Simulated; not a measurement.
System: CaTlI3.

Space group Cmcm. The cell comes from a database of computed structures, not from a measurement.

```
Ca Tl I
1.0
     4.57872    0.00000    0.00000
     0.00000   15.17496    0.00000
     0.00000    0.00000   11.65179
Ca Tl I
4 4 12
Direct
  0.50000 0.50000 0.00000
  0.00000 0.00000 0.00000
  0.50000 0.50000 0.50000
  0.00000 0.00000 0.50000
  0.00000 0.74464 0.25000
  0.50000 0.24464 0.25000
  0.50000 0.75536 0.75000
  0.00000 0.25536 0.75000
  0.50000 0.86318 0.05550
  0.00000 0.36318 0.05550
  0.00000 0.63682 0.94450
  0.50000 0.13682 0.94450
  0.00000 0.63682 0.55550
  0.50000 0.13682 0.55550
  0.50000 0.86318 0.44450
  0.00000 0.36318 0.44450
  0.50000 0.57488 0.25000
  0.00000 0.07488 0.25000
  0.00000 0.92512 0.75000
  0.50000 0.42512 0.75000
```

Method: DFT PBE, scalar-relativistic, plane waves, PAW.

Question: What will a map of ρ − Σ ρ(atoms) show?

Answer: Ca–I (3.13 Å): Δρ is +0.03 e/Å³ at the midpoint.
I–Tl (3.45 Å): Δρ is +0.013 e/Å³ at the midpoint, so little or no bond charge builds up halfway.
Over the whole cell, outside the masked cores, the largest gain, 0.05 e/Å³, lies 1.1 Å from an iodine nucleus, and the largest loss, 0.03 e/Å³, lies 1.3 Å from a calcium nucleus.
The rearranged charge, half the integral of |Δρ|, is about 0.16 e an atom.
Bader charges: Ca +1.48, Tl +0.61 and I −0.70 e.

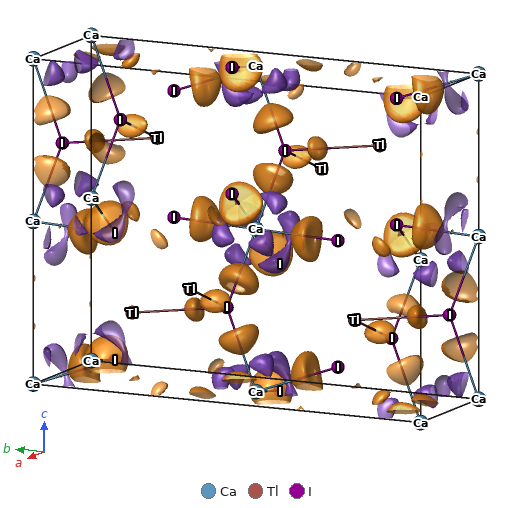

Computed deformation density: orange surfaces at +0.02 and purple ones at −0.02 e/Å³, in the conventional cell seen at an oblique angle (the regions close to the nuclei are left out).

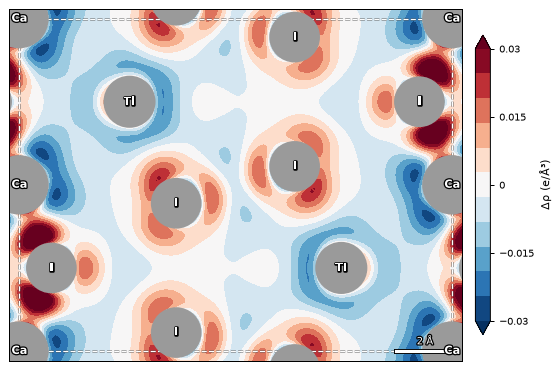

Computed deformation density: a map on the (100) plane of the conventional cell, with grey discs over the atomic cores.

Cores are masked to 1.0 Å (Ca), 0.9 Å (Tl) and 0.9 Å (I).

In a PAW calculation such maps are meaningful between the atoms, not at the nuclei.

The run took 71 s on 2 threads of Intel(R) Xeon(R) Platinum 8259CL CPU @ 2.50GHz (Skylake/Cascade Lake), with other jobs on the host, peak memory 1.2 GiB.
